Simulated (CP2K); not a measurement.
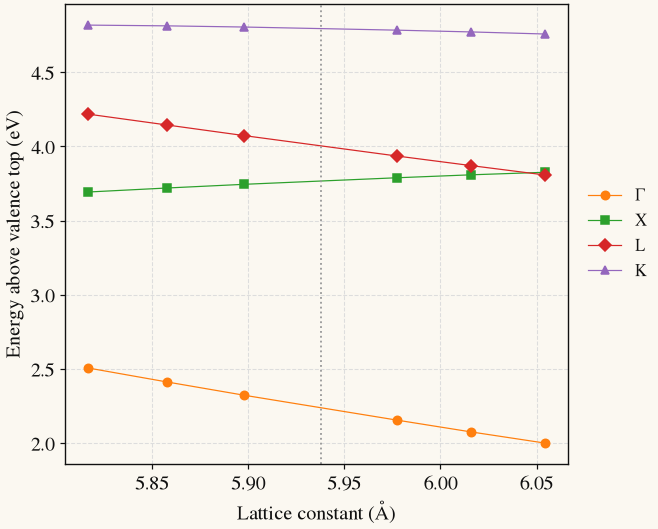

Lowest conduction level at each named k point, counted from the valence-band top at Γ. One run is left out (dotted line).

System: zincblende MgSe, space group F-43m (No. 216), 2 atoms in the primitive cell. The cell is scaled uniformly. CP2K; LDA, GTH_POTENTIALS Se GTH-PADE-q6, Mg GTH-PADE-q10; TZVP-MOLOPT-PBE-GTH basis, no spin polarisation, no spin-orbit coupling, 8×8×8 k mesh.

```
       cell  Γ (eV)  X (eV)  L (eV)  K (eV)
a = 5.817 Å    2.51    3.69    4.22    4.82
a = 5.858 Å    2.41    3.72    4.14    4.81
a = 5.898 Å    2.32    3.75    4.07    4.81
a = 5.977 Å    2.16    3.79    3.94    4.78
a = 6.016 Å    2.08    3.81    3.87    4.77
a = 6.054 Å    2.00    3.83    3.81    4.76
```

**Fill in the row for a = 5.938 Å.**

Fits through the other points against the logarithm of the volume give 2.24 eV at Γ, 3.76 eV at X, 4.01 eV at L and 4.79 eV at K (straight lines). The run itself gives 2.24, 3.77, 4.00 and 4.79 eV, within 0.01 eV of the estimates.

The basis of atomic orbitals isn't converged, which shifts gaps and empty levels. Spin-orbit coupling is left out, which matters for Se. LDA, GGA and most meta-GGA functionals understate gaps. The usual form of MgSe is rocksalt.

Timing: 7 timed runs behind this (LDA single point; inputs of 2 atoms) needed 22 to 30 s of wall time each (median 26 s), on 2 threads of AMD EPYC 7R43 (Zen 3). Launch command: `OMP_NUM_THREADS=2 cp2k.psmp -i mgse_eos.inp -o mgse_eos.out`. The hosts were shared with other jobs.
